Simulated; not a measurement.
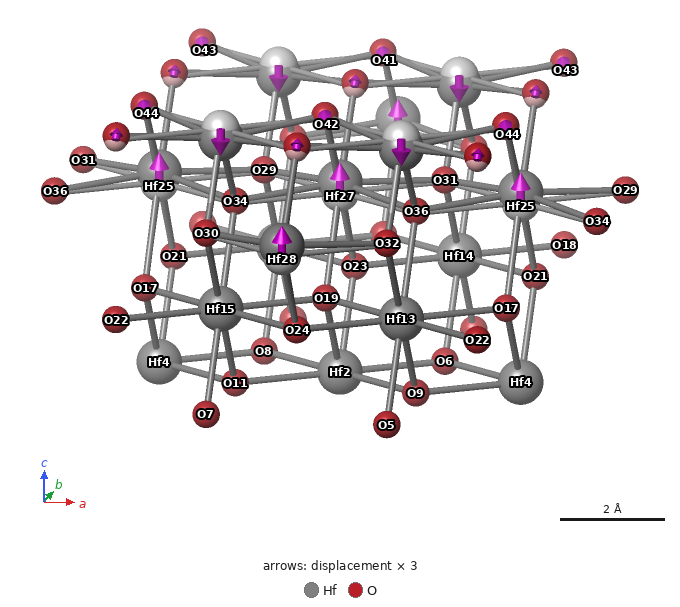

A constrained relaxation of a slab of composition HfO$_{2}$ (cut from the Fm-3m phase). The starting structure is drawn faded, the final one solid; purple arrows show the displacements, magnified 3 times.

A ball-and-stick model of the atoms within 5.8 Å of the atom that moves most (axes of the cell of the calculation, outlined in the plane, without the vacuum (origin shifted)), seen slightly off an axis.

Case: clean slab, lower planes held. The slab is the (1 1 0) face of HfO2. 24 atoms are held fixed.

Level of theory: DFT PBE+D3(BJ), scalar-relativistic, plane waves, PAW.

The input:
```yaml
crystal:
  lattice:
    - [7.174141898, 0.0, 0.0]
    - [0.0, 10.1457687705, 0.0]
    - [0.0, 0.0, 21.3806064235]
  atoms:
    - { symbol: Hf, position: [0.25, 0.25, 0.374170865] }
    - { symbol: Hf, position: [0.25, 0.75, 0.374170865] }
    - { symbol: Hf, position: [0.75, 0.25, 0.374170865] }
    - { symbol: Hf, position: [0.75, 0.75, 0.374170865] }
    - { symbol: O, position: [0.5, 0.375, 0.374170865] }
    - { symbol: O, position: [0.5, 0.875, 0.374170865] }
    - { symbol: O, position: [0.0, 0.375, 0.374170865] }
    - { symbol: O, position: [0.0, 0.875, 0.374170865] }
    - { symbol: O, position: [0.5, 0.625, 0.374170865] }
    - { symbol: O, position: [0.5, 0.125, 0.374170865] }
    - { symbol: O, position: [0.0, 0.625, 0.374170865] }
    - { symbol: O, position: [0.0, 0.125, 0.374170865] }
    - { symbol: Hf, position: [0.5, 0.5, 0.458056955] }
    - { symbol: Hf, position: [0.5, 0.0, 0.458056955] }
    - { symbol: Hf, position: [0.0, 0.5, 0.458056955] }
    - { symbol: Hf, position: [0.0, 0.0, 0.458056955] }
    - { symbol: O, position: [0.75, 0.625, 0.458056955] }
    - { symbol: O, position: [0.75, 0.125, 0.458056955] }
    - { symbol: O, position: [0.25, 0.625, 0.458056955] }
    - { symbol: O, position: [0.25, 0.125, 0.458056955] }
    - { symbol: O, position: [0.75, 0.875, 0.458056955] }
    - { symbol: O, position: [0.75, 0.375, 0.458056955] }
    - { symbol: O, position: [0.25, 0.875, 0.458056955] }
    - { symbol: O, position: [0.25, 0.375, 0.458056955] }
    - { symbol: Hf, position: [0.75, 0.75, 0.541943045] }
    - { symbol: Hf, position: [0.75, 0.25, 0.541943045] }
    - { symbol: Hf, position: [0.25, 0.75, 0.541943045] }
    - { symbol: Hf, position: [0.25, 0.25, 0.541943045] }
    - { symbol: O, position: [0.0, 0.875, 0.541943045] }
    - { symbol: O, position: [0.0, 0.375, 0.541943045] }
    - { symbol: O, position: [0.5, 0.875, 0.541943045] }
    - { symbol: O, position: [0.5, 0.375, 0.541943045] }
    - { symbol: O, position: [0.0, 0.125, 0.541943045] }
    - { symbol: O, position: [0.0, 0.625, 0.541943045] }
    - { symbol: O, position: [0.5, 0.125, 0.541943045] }
    - { symbol: O, position: [0.5, 0.625, 0.541943045] }
    - { symbol: Hf, position: [0.0, 0.0, 0.625829135] }
    - { symbol: Hf, position: [0.0, 0.5, 0.625829135] }
    - { symbol: Hf, position: [0.5, 0.0, 0.625829135] }
    - { symbol: Hf, position: [0.5, 0.5, 0.625829135] }
    - { symbol: O, position: [0.25, 0.125, 0.625829135] }
    - { symbol: O, position: [0.25, 0.625, 0.625829135] }
    - { symbol: O, position: [0.75, 0.125, 0.625829135] }
    - { symbol: O, position: [0.75, 0.625, 0.625829135] }
    - { symbol: O, position: [0.25, 0.375, 0.625829135] }
    - { symbol: O, position: [0.25, 0.875, 0.625829135] }
    - { symbol: O, position: [0.75, 0.375, 0.625829135] }
    - { symbol: O, position: [0.75, 0.875, 0.625829135] }
basis:
  ecutwfc: 420
kpoints:
  mp_grid: { grid: [2, 2, 1] }
hamiltonian:
  xc: pbe
  dispersion: d3bj
scf:
  occupations: { method: gaussian, width: 0.05 }
output:
  forces: true
  eigenvalues: true
  write_density: true
  write_potential: true
  elf: true
  volumetric_format: npy
relax:
  adjacent_minimum: "off"
  f_tol: 0.03
  max_steps: 70
  constraints:
    - { sites: [0, 1, 2, 3, 4, 5, 6, 7, 8, 9, 10, 11, 12, 13, 14, 15, 16, 17, 18, 19, 20, 21, 22, 23] }
efield:
  axis: 3
  dipole_correction: true
  ramp_width: 0.04
```

Launched with:
```bash
dft run input.yaml --threads 8 --pin off --max-ram 20480MiB --backend cpu --events-out ev --progress --plain --runs-dir out
```

Which element moves most?

Hafnium: up to 0.20 Å, against 0.08 Å for oxygen.

What happened in the run?

The largest moves, 0.20 Å, are those of Hf25, Hf26, Hf27 and Hf28. Hf27 goes along the normal (+c). Largest moves by element: Hf 0.20 Å, O 0.08 Å. The cell doesn't change. Among the contacts that change: Hf13–Hf40 3.587 → 3.407 Å, O17–Hf25 2.197 → 2.364 Å, O29–Hf37 2.197 → 2.030 Å, Hf25–O44 2.197 → 2.119 Å. Bond angles that change, for instance: O41–Hf39–O48 180.0° → 166.9°, O31–Hf39–O35 70.5° → 78.2°, O31–Hf39–O41 109.5° → 116.2°. The energy falls by 2.841 eV per cell of the calculation in 4 geometry steps. Largest force component left free by the constraints: 4.2 eV/Å at the start, 0.02 eV/Å at the end. The run took 3 min on 8 threads of Arm Neoverse V2, on a shared host, peak memory 8.5 GiB.
